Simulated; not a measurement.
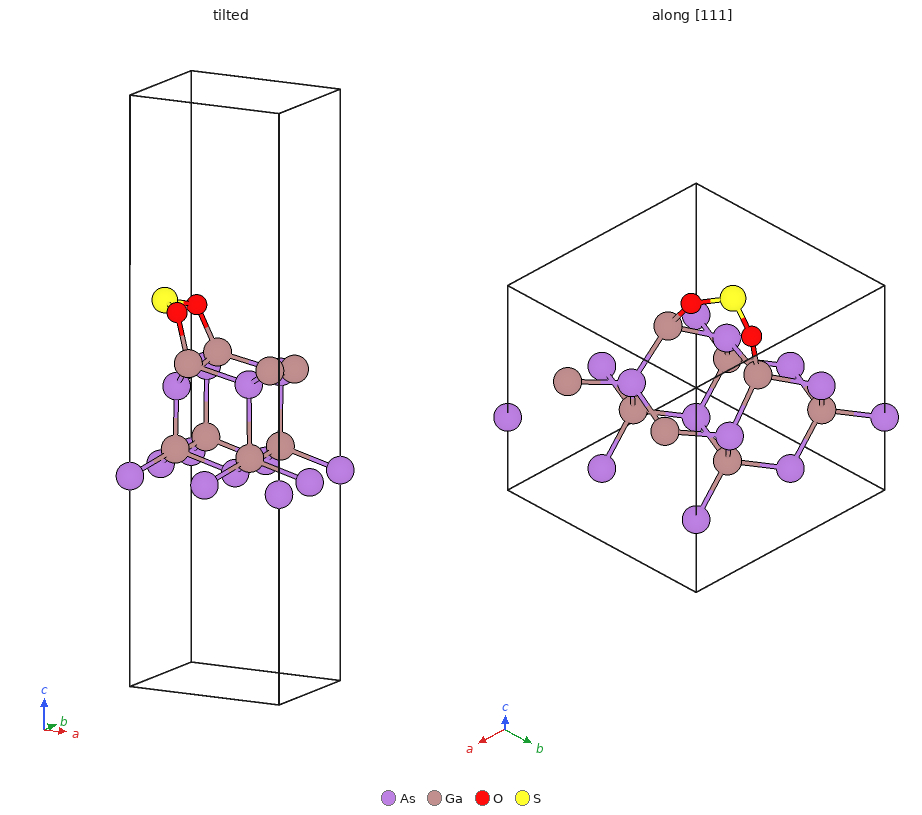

The figure gives a ball-and-stick picture of the atoms, viewed slightly off an axis and along [111]. The simulation cell is drawn as a box.

Chemical formula Ga$_{8}$As$_{8}$SO$_{2}$. The cell holds 19 atoms (8 Ga, 8 As, 1 S, 2 O), Z = 1. With all contacts inside bonding distance counted, the coordination numbers are Ga 3 to 4 (mean 3.8), As 3 to 4 (mean 3.5), S 2 and O 2.

It goes back to a structure based on an entry of the Crystallography Open Database, from which, or from its relaxed cell, a slab was cut and an adsorbate added. Earlier steps of the study may have refined or changed the cell and positions. It was the input of a calculation with the program.

Time and hardware: the PBE+D3(BJ) single point behind this took 16 s (wall time) on 4 threads of Intel Xeon Platinum 8175M (Skylake/Cascade Lake). Shared host; development build.
